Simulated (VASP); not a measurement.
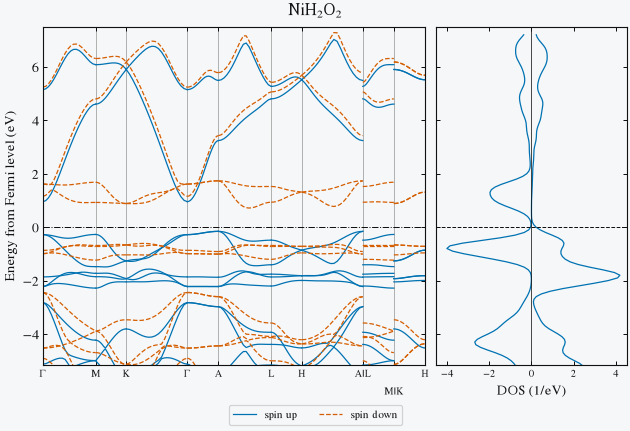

Band structure and density of states. Energies are counted from the Fermi level. Spin-down states are drawn negative. The DOS curve is built from the levels of the k mesh with Gaussians 0.55 eV wide, which also blur the band edges; ripples of that width can come from the mesh.

### What lattice type does the k path imply?

A hexagonal (primitive) lattice: the path Γ–M–K–Γ–A–L–H–A|L–M|K–H runs through the special points of its Brillouin zone.

System: NiH$_{2}$O$_{2}$, space group P-3m1, 5 atoms in the cell; a = 3.127 Å, c = 4.606 Å (hexagonal axes).

VASP 6.6.1; PBEsol, VASP PAW PBE potentials, release 64 (Ni, O, H), collinear spin, ferromagnetic start, no spin-orbit coupling, 10×10×6 k mesh, 520 eV cutoff, Gaussian smearing of 0.02 eV.

### Metal, semiconductor or insulator, and what is the gap?

A semiconductor. The gap along this path is 0.87 eV and indirect, from the valence-band top at A to the conduction-band bottom between A and L; the smallest direct gap within one spin is 1.23 eV, at Γ. The top filled level has spin up and the bottom empty one spin down. Points of the k mesh off the path narrow it to 0.71 eV.

### Is the cell magnetic? Give the net moment.

The two spin channels differ: the cell has a net moment of 2.0 μB, with spin up in the majority.

The run ends ferromagnetic, with 2.00 μB a cell. The PAW data sets were made with another functional. A cell with one magnetic atom can't hold antiferromagnetic order, which such compounds often take. LDA, GGA and most meta-GGA functionals understate gaps.

The PBEsol band structure behind this (5 atoms in its input) took 78 s of wall time on 2 MPI ranks of Intel Xeon Platinum 8259CL (Skylake/Cascade Lake). Launch command: `mpirun -np 2 vasp_std > vasp.out`. The host was shared, so the time is rough.
